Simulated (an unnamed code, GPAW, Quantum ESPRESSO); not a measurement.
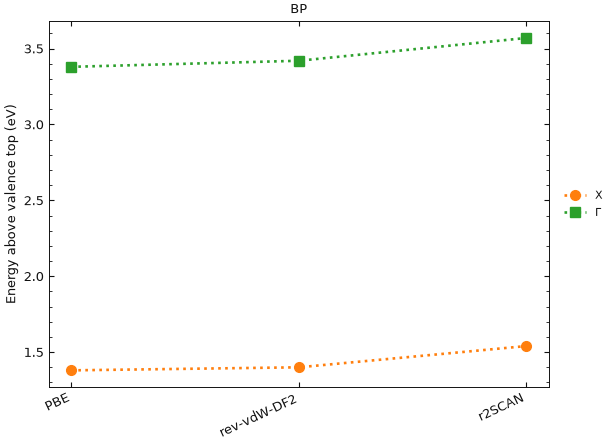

Lowest conduction level at each named k point, counted from the valence-band top at Γ, by several methods on one cell of zincblende BP, space group F-43m, 2 atoms in the primitive cell; cubic a = 4.568 Å. All runs are without spin-orbit coupling and carry no moments. In some of the methods the smallest gap lies off these points.

```
     method           program  X (eV)  Γ (eV)
        PBE           unnamed    1.38    3.38
rev-vdW-DF2  Quantum ESPRESSO    1.40    3.42
     r2SCAN           unnamed    1.54    3.57
```

One method is left out: G0W0@PBE. Predict its row. It was run as: PBE, GPAW PAW data sets (gpaw-data 1.2.1), 6×6×6 k mesh, 650 eV cutoff, Fermi-Dirac smearing of 0.001 eV (GPAW), G0W0 with response cutoff 98.7 eV, frequency model plasmon pole and response bands 53, extrapolated in the response cutoff.

It starts from PBE, whose row gives 1.38 eV at X in another program. G0W0@PBE gives 2.09 eV at X and 4.31 eV at Γ, which is +0.71 eV from PBE at X.

How do the methods rank at X?

From low to high: PBE 1.38, rev-vdW-DF2 1.40, r2SCAN 1.54, G0W0@PBE 2.09 eV. Too close to rank are PBE against rev-vdW-DF2 (different programs, potentials and cutoffs).

Do the methods agree on which of these conduction levels is lowest?

Yes: all put it at X.

Settings. PBE: unnamed-code PAW, 10×10×10 k mesh, 420 eV cutoff, Fermi-Dirac smearing of 0.05 eV (unnamed code). rev-vdW-DF2: PseudoDojo 0.4.1 SR PBE standard, 10×10×10 k mesh, 1034 eV cutoff, Fermi-Dirac smearing of 0.05 eV (Quantum ESPRESSO 7.5). r2SCAN: r2SCAN with D3(BJ) dispersion, unnamed-code PAW, 10×10×10 k mesh, 500 eV cutoff, Fermi-Dirac smearing of 0.05 eV (unnamed code).

These are four of the 24 methods that were run on this cell. The runs come from different programs and meshes, which adds differences of its own. LDA, GGA and most meta-GGA functionals understate gaps. rev-vdW-DF2: the potentials were made for another functional. r2SCAN: the PAW data sets were made with another functional. G0W0@PBE: the k mesh is coarse. G0W0@PBE: the quasiparticle gap is taken among the few k points that were corrected. G0W0@PBE: the long-wavelength limit can be off by a per cent or two. Over all k points computed the smallest gap is 1.27 eV in PBE, 1.29 eV in rev-vdW-DF2 and 1.44 eV in r2SCAN, from the valence top at Γ to the conduction bottom at (0, 0.4, 0.4) in reduced coordinates.

Wall-clock times with 2 atoms in the input: PBE single point in the unnamed code, 1.3 s on one thread; r2SCAN+D3(BJ) single point in the unnamed code, 2.4 s on 2 threads. They ran on various Arm Neoverse and Intel Xeon processors. Each time covers all that its run computed. The hosts were shared, and the unnamed code was a development build.
